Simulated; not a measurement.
System: Ta₅N₆.

The calculation's input:

```
crystal:
  lattice:
    - [5.334065857, 0.0, 0.0]
    - [-2.6670329285, 4.6194365377, 0.0]
    - [0.0, 0.0, 10.6782494061]
  atoms:
    - { symbol: Ta, position: [0.3333333333, 0.6666666667, 0.0] }
    - { symbol: Ta, position: [0.6666666667, 0.3333333333, 0.5] }
    - { symbol: Ta, position: [0.6666666667, 0.3333333333, 0.0] }
    - { symbol: Ta, position: [0.3333333333, 0.6666666667, 0.5] }
    - { symbol: Ta, position: [0.3233169394, 0.0, 0.25] }
    - { symbol: Ta, position: [0.3233169394, 0.3233169394, 0.75] }
    - { symbol: Ta, position: [0.0, 0.3233169394, 0.25] }
    - { symbol: Ta, position: [0.6766830606, 0.0, 0.75] }
    - { symbol: Ta, position: [0.6766830606, 0.6766830606, 0.25] }
    - { symbol: Ta, position: [0.0, 0.6766830606, 0.75] }
    - { symbol: "N", position: [0.3443148768, 0.0, 0.623075821] }
    - { symbol: "N", position: [0.3443148768, 0.3443148768, 0.123075821] }
    - { symbol: "N", position: [0.0, 0.3443148768, 0.623075821] }
    - { symbol: "N", position: [0.6556851232, 0.0, 0.123075821] }
    - { symbol: "N", position: [0.6556851232, 0.6556851232, 0.623075821] }
    - { symbol: "N", position: [0.0, 0.6556851232, 0.123075821] }
    - { symbol: "N", position: [0.0, 0.6556851232, 0.376924179] }
    - { symbol: "N", position: [0.6556851232, 0.6556851232, 0.876924179] }
    - { symbol: "N", position: [0.6556851232, 0.0, 0.376924179] }
    - { symbol: "N", position: [0.0, 0.3443148768, 0.876924179] }
    - { symbol: "N", position: [0.3443148768, 0.3443148768, 0.376924179] }
    - { symbol: "N", position: [0.3443148768, 0.0, 0.876924179] }
basis:
  ecutwfc: 420
kpoints:
  mp_grid: { grid: [12, 12, 4] }
hamiltonian:
  xc: pbesol
scf:
  occupations: { method: gaussian, width: 0.1 }
output:
  forces: true
  stress: true
  eigenvalues: true
  write_density: true
  write_potential: true
  elf: true
  volumetric_format: npy
relax:
  adjacent_minimum: "off"
  f_tol: 0.01
  max_steps: 30
  cell: { stress_tol: 0.1, fix: [volume] }
```

Run with:

```sh
dft run input.yaml --threads 4 --pin off --max-ram 10240MiB --backend cpu --events-out ev --progress --plain --runs-dir out
```

Below, planes, directions and counts refer to the conventional cell (a = 5.33 Å, b = 5.33 Å, c = 10.68 Å, α = 90.00°, β = 90.00°, γ = 120.00°).

The fields are those of the run's last geometry, not of the input's.

Space group P6₃/mcm; changed on purpose from its base cell (volume × 1.10, shape and atoms relaxed); computed pressure about −24 GPa in this cell.

Level of theory: DFT PBEsol, scalar-relativistic, plane waves, PAW.

Predict the valence pseudo-density and electron localisation function between the atoms.

Answer. Ta–N (2.18 Å): the density is about 0.59 e/Å³ at the midpoint; the ELF peaks at about 0.80 in the valence shell of N, 0.7 Å from its nucleus, and is about 0.20 at the midpoint; no shared electron pair shows on this line.
Ta–Ta (3.22 Å): ρ at the midpoint is about 0.21 e/Å³; the ELF is about 0.20 at the midpoint: no shared electron pair shows on this line.

Metal or insulator at this level of theory?

Answer. It has no gap at the Fermi level in this calculation; for some compounds with open d or f shells that is a failure of the functional, or of the magnetic order tried, and not a property.

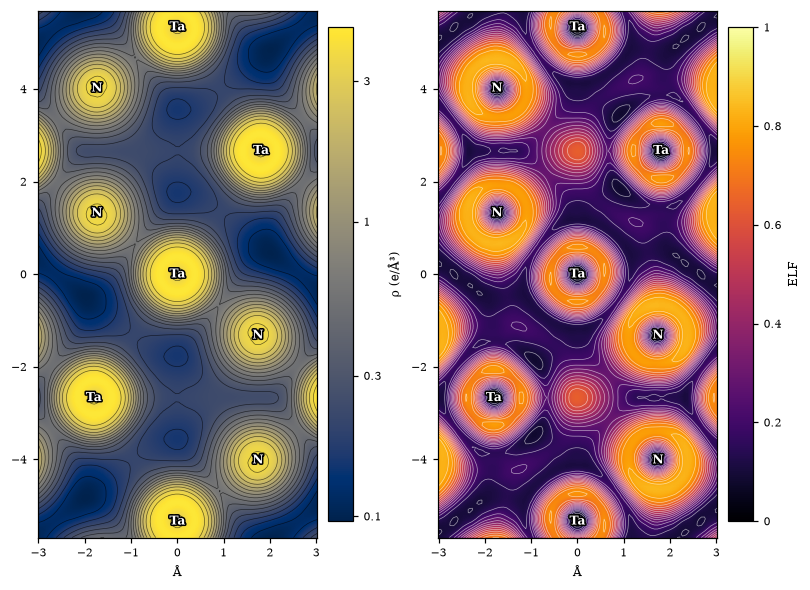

Computed valence pseudo-density and electron localisation function on the (100) plane of the conventional cell, in this order. 

Run time: the PBEsol fixed-volume relaxation behind this (22 atoms in its input) needed 5.9 min of wall time on 4 threads of AMD EPYC (Zen 3), with a peak memory of 1.8 GiB. The host was shared, and the program was a development build.
